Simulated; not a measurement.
Here is a crystal structure:

```
CELL_PARAMETERS angstrom
8.54629 0.00000 0.00000
-4.27315 7.40131 0.00000
0.00000 0.00000 25.35509
ATOMIC_POSITIONS crystal
Te 0.50000 0.50000 0.27781
Te 0.50000 0.00000 0.27781
Te 0.00000 0.50000 0.27781
Te 0.00000 0.00000 0.27781
Sb 0.66667 0.33333 0.34548
Sb 0.66667 0.83333 0.34548
Sb 0.16667 0.33333 0.34548
Sb 0.16667 0.83333 0.34548
Te 0.33309 0.16714 0.42280
Te 0.33308 0.66593 0.42280
Te 0.83375 0.16686 0.42257
Te 0.83336 0.66666 0.42294
Sb 0.50022 0.50005 0.50069
Sb 0.49993 0.99988 0.49959
Sb 0.00021 0.49999 0.50030
Sb 0.00023 0.00013 0.50030
Te 0.66616 0.33131 0.56668
Te 0.66618 0.83477 0.56668
Te 0.16689 0.33341 0.56710
Te 0.16781 0.83388 0.56627
S 0.14802 0.82588 0.72219
C 0.94475 0.72311 0.70581
S 0.74285 0.62104 0.68809
```

### What would you see if this were drawn?

It has the composition Sb8Te12CS2. Counting shared atoms by their share gives 8 Sb, 12 Te, 1 C, 2 S, or 23 atoms. The polyhedra are SbTe6 octahedra; they share corners and edges. Sb is coordinated by six Te in an octahedral arrangement at 2.98 to 3.16 Å. The neighbours of S is one C at 1.56 Å. C is coordinated by two S in a linear arrangement at 1.56 Å.

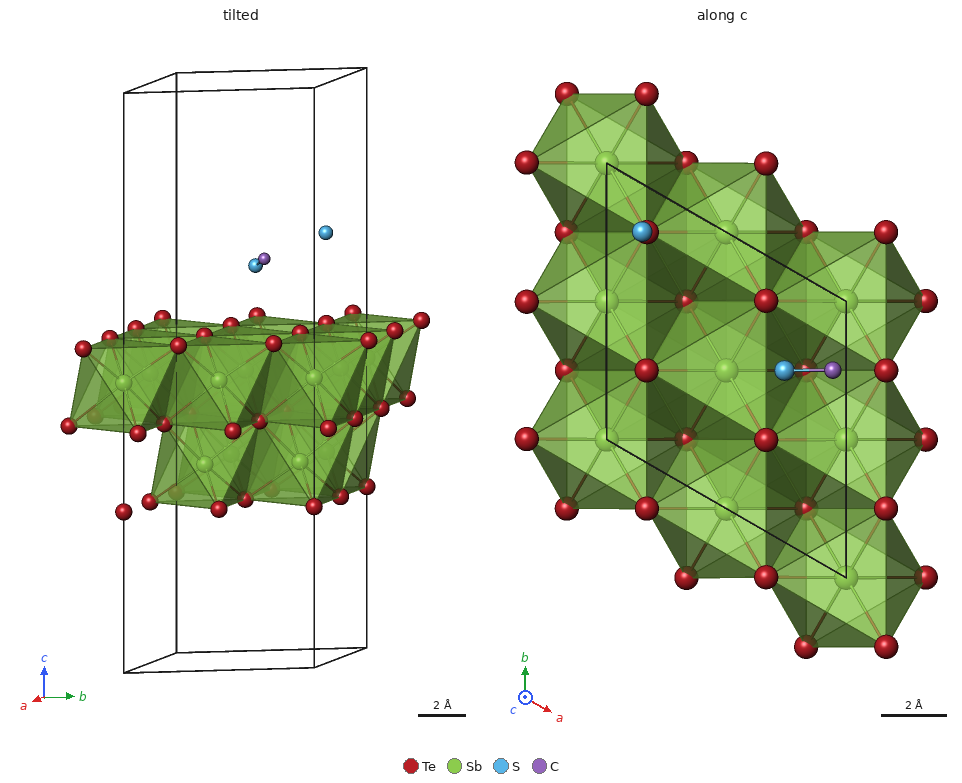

The crystal in a polyhedral representation, seen slightly off an axis and along the c axis. The lines enclose the simulation cell; boundary atoms appear with their images. Some atoms of the next cells are drawn as well.

The structure was taken from a structure based on an entry of the Crystallography Open Database, from which, or from its relaxed cell, a slab was cut and an adsorbate added. Earlier steps of the study may have refined or changed the cell and positions. A calculation with the program used it as input.

Timing: the PBE+D3(BJ) single point behind this (23 atoms in its input) took 33 s of wall time on 4 threads of Arm Neoverse V2, with a peak memory of 5.5 GiB. Launch command: `dft run input.yaml --threads 4 --pin off --max-ram 10240MiB --backend cpu --events-out ev --progress --plain --runs-dir out`. The host was shared with other jobs. The program was a development build.
